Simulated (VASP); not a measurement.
## Run report: TiAl, geometry relaxation (part 2 of 2)

The same run, continued: TiAl (Pm-3m, 2 atoms in the cell); Kohn-Sham DFT of a periodic cell, PBEsol, VASP PAW PBE potentials, recommended, no spin polarisation (VASP 6.6.1); cutoff 600 eV, 8×8×8 k-mesh, fermi-dirac of 0.05 eV. The structure derives from a Materials Project entry.

Geometry of the input (Å; fractional positions):
```
3.1791  0.0000  0.0000
0.0000  3.1791  0.0000
0.0000  0.0000  3.1791
Ti 0.0000  0.0000  0.0000
Al 0.5000  0.5000  0.5000
```

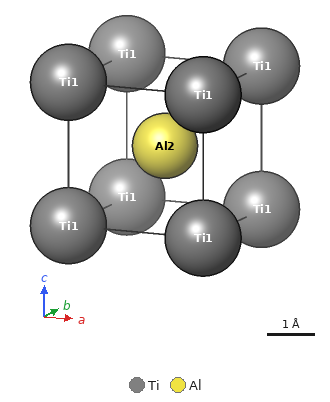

*The geometry at step 1 of the log (spheres-only view of the cell of the calculation, seen slightly off an axis; atoms are numbered from 1 in the order of the input).*

Parts of OUTCAR, continued:
```
   k-points           NKPTS =     35   k-points in BZ     NKDIM =     35   number of bands    NBANDS=     11
   number of dos      NEDOS =    301   number of ions     NIONS =      2
   total plane-waves  NPLWV =  21952
   dimension x,y,z NGX =    28 NGY =   28 NGZ =   28
   dimension x,y,z NGXF=    56 NGYF=   56 NGZF=   56
   ions per type =               1   1
   NGX,Y,Z   is equivalent  to a cutoff of  14.64, 14.64, 14.64 a.u.
   NGXF,Y,Z  is equivalent  to a cutoff of  29.28, 29.28, 29.28 a.u.
 SYSTEM =  unknown system
   PREC   = accura    normal or accurate (medium, high low for compatibility)
   ISTART =      0    job   : 0-new  1-cont  2-samecut
   ICHARG =      2    charge: 1-file 2-atom 10-const
   ISPIN  =      1    spin polarized calculation?
   LNONCOLLINEAR =      F non collinear calculations
   LSORBIT =      F    spin-orbit coupling
   LASPH  =      T    aspherical Exc in radial PAW
   ENCUT  =  600.0 eV  44.10 Ry    6.64 a.u.   6.35  6.35  6.35*2*pi/ulx,y,z
   NELM   =    100;   NELMIN=  2; NELMDL= -5     # of ELM steps
   EDIFF  = 0.1E-05   stopping-criterion for ELM
   LREAL  =      F    real-space projection
   EDIFFG = -.2E-01   stopping-criterion for IOM
   NSW    =     60    number of steps for IOM
   IBRION =      2    ionic relax: 0-MD 1-quasi-New 2-CG
   NFREE  =      1    steps in history (QN), initial steepest desc. (CG)
   ISIF   =      3    stress and relaxation
   ISYM   =      2    0-nonsym 1-usesym 2-fastsym
   POTIM  = 0.5000    time-step for ionic-motion
   TEBEG  =    0.0;   TEEND  =   0.0 temperature during run
   PSTRESS=    0.0 pullay stress
   NELECT =      15.0000    total number of electrons
   NUPDOWN=      -1.0000    fix difference up-down
   EMIN   =  10.00;   EMAX   =-10.00  energy-range for DOS
   EFERMI =   0.00;   METHOD = LEGACY
   ISMEAR =    -1;   SIGMA  =   0.05  broadening in eV -4-tet -1-fermi 0-gaus
   EFERMI_NEDOS =   21; number of points for ismear=-14 and -15
   IALGO  =     38    algorithm
   IMIX   =      4    mixing-type and parameters
     AMIX     =   0.40;   BMIX     =  1.00
     AMIX_MAG =   1.60;   BMIX_MAG =  1.00
  volume/ion in A,a.u.               =      16.06       108.41
  Fermi-wavevector in a.u.,A,eV,Ry     =   1.270007  2.399964 21.945065  1.612917
  Thomas-Fermi vector in A             =   2.403017
   LORBIT       =      0    0 simple, 1 ext, 2 COOP (PROOUT), +10 PAW based schemes
   GGA     = PS    functional components
   LHFCALC =     F    Hartree Fock is set to
   AEXX    =    0.0000 exact exchange contribution
   IVDW    =     0    specifies the selected vdW correction
   LEPSILON=     F    determine dielectric tensor
   LRPA    =     F    only Hartree local field effects (RPA)
 conjugate gradient relaxation of ions
 non-spin polarized calculation
  energy-cutoff  :      600.00
  volume of cell :       32.13
 maximum number of plane-waves:      1108
 NGX is ok and might be reduce to    28
   NGX = 13   NGY = 13   NGZ = 13

--------------------------------------- Ionic step        1  -------------------------------------------

 number of electron      15.0000003 magnetization

 Free energy of the ion-electron system (eV)
  ---------------------------------------------------
  ext. energy  EPLUGINS =         0.00000000
  ---------------------------------------------------
  free energy    TOTEN  =       -12.96894608 eV

  energy without entropy =      -12.94555739  energy(sigma->0) =      -12.95725174

------------------------ aborting loop because EDIFF is reached ----------------------------------------

  FORCE on cell =-STRESS in cart. coord.  units (eV):
  Direction    XX          YY          ZZ          XY          YZ          ZX
  --------------------------------------------------------------------------------------
  -------------------------------------------------------------------------------------
  Total       -0.4783415     -0.4783415     -0.4783415     -0.0000000     -0.0000000      0.0000000
  in kB      -23.8534314    -23.8534314    -23.8534314     -0.0000000     -0.0000000      0.0000000
  external PRESSURE =     -23.8534314 kB  Pullay stress =       0.0000000 kB

 VOLUME and BASIS-vectors are now :
 -----------------------------------------------------------------------------
  energy-cutoff  :      600.00
  volume of cell :       32.13
      direct lattice vectors                 reciprocal lattice vectors
     3.179064000  0.000000000  0.000000000     0.314557996  0.000000000  0.000000000
     0.000000000  3.179064000  0.000000000     0.000000000  0.314557996  0.000000000
     0.000000000  0.000000000  3.179064000     0.000000000  0.000000000  0.314557996

 POSITION                                       TOTAL-FORCE (eV/Angst)
 -----------------------------------------------------------------------------------
      0.00000      0.00000      0.00000         0.000000      0.000000      0.000000
      1.58953      1.58953      1.58953         0.000000      0.000000      0.000000
 -----------------------------------------------------------------------------------
    total drift:                               -0.000000     -0.000000     -0.000000

  FREE ENERGIE OF THE ION-ELECTRON SYSTEM (eV)
  ---------------------------------------------------
  free  energy   TOTEN  =       -12.9689460823 eV

  energy  without entropy=      -12.9455573922  energy(sigma->0) =      -12.95725174

--------------------------------------- Ionic step        2  -------------------------------------------

 number of electron      15.0000001 magnetization

------------------------ aborting loop because EDIFF is reached ----------------------------------------

  FORCE on cell =-STRESS in cart. coord.  units (eV):
  Direction    XX          YY          ZZ          XY          YZ          ZX
  --------------------------------------------------------------------------------------
  -------------------------------------------------------------------------------------
  Total        0.3354272      0.3354272      0.3354272      0.0000000     -0.0000000      0.0000000
  in kB       17.3193441     17.3193441     17.3193441      0.0000000     -0.0000000      0.0000000
  external PRESSURE =      17.3193441 kB  Pullay stress =       0.0000000 kB

 VOLUME and BASIS-vectors are now :
 -----------------------------------------------------------------------------
  energy-cutoff  :      600.00
  volume of cell :       31.03
      direct lattice vectors                 reciprocal lattice vectors
     3.142383220 -0.000000000  0.000000000     0.318229805  0.000000000  0.000000000
    -0.000000000  3.142383220  0.000000000     0.000000000  0.318229805  0.000000000
    -0.000000000 -0.000000000  3.142383220    -0.000000000 -0.000000000  0.318229805

 POSITION                                       TOTAL-FORCE (eV/Angst)
 -----------------------------------------------------------------------------------
      0.00000      0.00000      0.00000         0.000000      0.000000      0.000000
      1.57119      1.57119      1.57119        -0.000000     -0.000000      0.000000
 -----------------------------------------------------------------------------------
    total drift:                               -0.000000     -0.000000     -0.000000

  FREE ENERGIE OF THE ION-ELECTRON SYSTEM (eV)
  ---------------------------------------------------
  free  energy   TOTEN  =       -12.9714188164 eV

  energy  without entropy=      -12.9491312487  energy(sigma->0) =      -12.96027503

--------------------------------------- Ionic step        3  -------------------------------------------

 number of electron      15.0000003 magnetization

 Free energy of the ion-electron system (eV)
  ---------------------------------------------------
  ext. energy  EPLUGINS =         0.00000000
  ---------------------------------------------------
  free energy    TOTEN  =       -12.97379459 eV

  energy without entropy =      -12.95104814  energy(sigma->0) =      -12.96242137

 E-fermi :   8.8876     XC(G=0): -11.2784     alpha+bet :-16.7210

 val. band max:        8.8541368560   @ k =   0.3750   0.1250   0.1250
 cond. band min:       8.8953071071   @ k =   0.3750   0.3750   0.2500
 fundamental gap:      0.0411702510
 Fermi energy:         8.8876256072

 k-point     1 :       0.0000    0.0000    0.0000
  band No.  band energies     occupation
      1     -47.7306      2.00000
      2     -24.0312      2.00000
      3     -24.0312      2.00000
      4     -24.0312      2.00000
      5      -0.4549      2.00000
      6       7.4084      2.00000
      7       7.4084      2.00000
      8      10.7270      0.00000
      9      10.7270      0.00000
     10      10.7270      0.00000
     11      13.4092      0.00000

 k-point     2 :       0.1250    0.0000    0.0000
  band No.  band energies     occupation
      1     -47.7282      2.00000
      2     -24.0590      2.00000
      3     -24.0288      2.00000
      4     -24.0288      2.00000
      5      -0.2020      2.00000
      6       7.2618      2.00000
      7       7.5215      2.00000
      8      10.3367      0.00000
      9      10.3367      0.00000
     10      10.7571      0.00000
     11      12.5527      0.00000

 k-point     3 :       0.2500    0.0000    0.0000
  band No.  band energies     occupation
      1     -47.7223      2.00000
      2     -24.1256      2.00000
      3     -24.0229      2.00000
      4     -24.0229      2.00000
      5       0.5344      2.00000
      6       6.4908      2.00000
      7       7.8194      2.00000
      8       9.6836      0.00000
      9       9.6836      0.00000
     10      10.8311      0.00000
     11      11.7352      0.00000

 k-point     4 :       0.3750    0.0000    0.0000
  band No.  band energies     occupation
      1     -47.7164      2.00000
      2     -24.1916      2.00000
      3     -24.0171      2.00000
      4     -24.0171      2.00000
      5       1.6864      2.00000
      6       4.9966      2.00000
      7       8.1633      2.00000
      8       9.2033      0.00362
      9       9.2033      0.00362
     10      10.9070      0.00000
     11      11.8022      0.00000

 k-point     5 :       0.5000    0.0000    0.0000
  band No.  band energies     occupation
      1     -47.7140      2.00000
      2     -24.2187      2.00000
      3     -24.0146      2.00000
      4     -24.0146      2.00000
      5       2.8546      2.00000
      6       3.6453      2.00000
      7       8.3240      1.99997
      8       9.0319      0.10579
      9       9.0319      0.10579
     10      10.9390      0.00000
     11      11.9853      0.00000

 [... the levels of 18 k-points are left out ...]

 k-point    24 :       0.5000    0.3750    0.1250
  band No.  band energies     occupation
      1     -47.6979      2.00000
      2     -24.1920      2.00000
      3     -24.1627      2.00000
      4     -24.0259      2.00000
      5       3.8042      2.00000
      6       5.8615      2.00000
      7       6.9134      2.00000
      8       8.2997      1.99998
      9       9.7968      0.00000
     10       9.8171      0.00000
     11      11.8365      0.00000

 [... further k-points ...]

------------------------ aborting loop because EDIFF is reached ----------------------------------------

  FORCE on cell =-STRESS in cart. coord.  units (eV):
  Direction    XX          YY          ZZ          XY          YZ          ZX
  --------------------------------------------------------------------------------------
  -------------------------------------------------------------------------------------
  Total        0.0062323      0.0062323      0.0062323     -0.0000000     -0.0000000      0.0000000
  in kB        0.3171957      0.3171957      0.3171957     -0.0000000     -0.0000000      0.0000000
  external PRESSURE =       0.3171957 kB  Pullay stress =       0.0000000 kB

 VOLUME and BASIS-vectors are now :
 -----------------------------------------------------------------------------
  energy-cutoff  :      600.00
  volume of cell :       31.48
      direct lattice vectors                 reciprocal lattice vectors
     3.157502665 -0.000000000  0.000000000     0.316705988  0.000000000  0.000000000
    -0.000000000  3.157502665  0.000000000     0.000000000  0.316705988  0.000000000
    -0.000000000 -0.000000000  3.157502665    -0.000000000 -0.000000000  0.316705988

 POSITION                                       TOTAL-FORCE (eV/Angst)
 -----------------------------------------------------------------------------------
      0.00000      0.00000      0.00000         0.000000      0.000000     -0.000000
      1.57875      1.57875      1.57875        -0.000000     -0.000000      0.000000
 -----------------------------------------------------------------------------------
    total drift:                               -0.000000     -0.000000     -0.000000

  FREE ENERGIE OF THE ION-ELECTRON SYSTEM (eV)
  ---------------------------------------------------
  free  energy   TOTEN  =       -12.9737945904 eV

  energy  without entropy=      -12.9510481442  energy(sigma->0) =      -12.96242137

 reached required accuracy - stopping structural energy minimisation
```

CONTCAR:
```
TiAl
   1.00000000000000
     3.1575026651245048   -0.0000000000000000    0.0000000000000000
    -0.0000000000000000    3.1575026651245048    0.0000000000000000
    -0.0000000000000000   -0.0000000000000000    3.1575026651245048
  Ti              Al
     1     1
Direct
     0.0000000000000000    0.0000000000000000    0.0000000000000000
     0.5000000000000000    0.5000000000000000    0.5000000000000000

  0.00000000E+00  0.00000000E+00  0.00000000E+00
  0.00000000E+00  0.00000000E+00  0.00000000E+00
```

Trajectory as extended XYZ (Å, eV, eV/Å), 3 frames, from step=0 to step=2:
```
2
Lattice="3.1791 0.0000 0.0000 0.0000 3.1791 0.0000 0.0000 0.0000 3.1791" Properties=species:S:1:pos:R:3:forces:R:3 step=0 energy=-12.96895
Ti    0.0000    0.0000    0.0000    0.0000   0.0000   0.0000
Al    1.5895    1.5895    1.5895    0.0000   0.0000   0.0000
2
Lattice="3.1424 -0.0000 0.0000 -0.0000 3.1424 0.0000 -0.0000 -0.0000 3.1424" Properties=species:S:1:pos:R:3:forces:R:3 step=1 energy=-12.97142
Ti    0.0000    0.0000    0.0000    0.0000   0.0000   0.0000
Al    1.5712    1.5712    1.5712    0.0000   0.0000   0.0000
2
Lattice="3.1575 -0.0000 0.0000 -0.0000 3.1575 0.0000 -0.0000 -0.0000 3.1575" Properties=species:S:1:pos:R:3:forces:R:3 step=2 energy=-12.97379
Ti    0.0000    0.0000    0.0000    0.0000   0.0000   0.0000
Al    1.5788    1.5788    1.5788    0.0000   0.0000   0.0000
```

Key numbers:

| quantity | value |
| --- | --- |
| outcome | converged |
| space group (tolerance 0.01 Å) | Pm-3m (221) |
| electrons treated | 15 |
| free energy | −12.9738 eV |
| Fermi energy | 8.888 eV |
| gap on the k-point mesh | none (metallic) |
| pressure | 0.03 GPa |
| final volume | 31.48 Å³ |
| largest force (length of the vector) at the end | under 0.001 eV/Å |
| final cell | a = 3.158 Å, b = 3.158 Å, c = 3.158 Å, α = 90.00°, β = 90.00°, γ = 90.00° |
| hardware | 1 thread of Intel Xeon (Sapphire Rapids), 64 GiB of memory available, shared host |
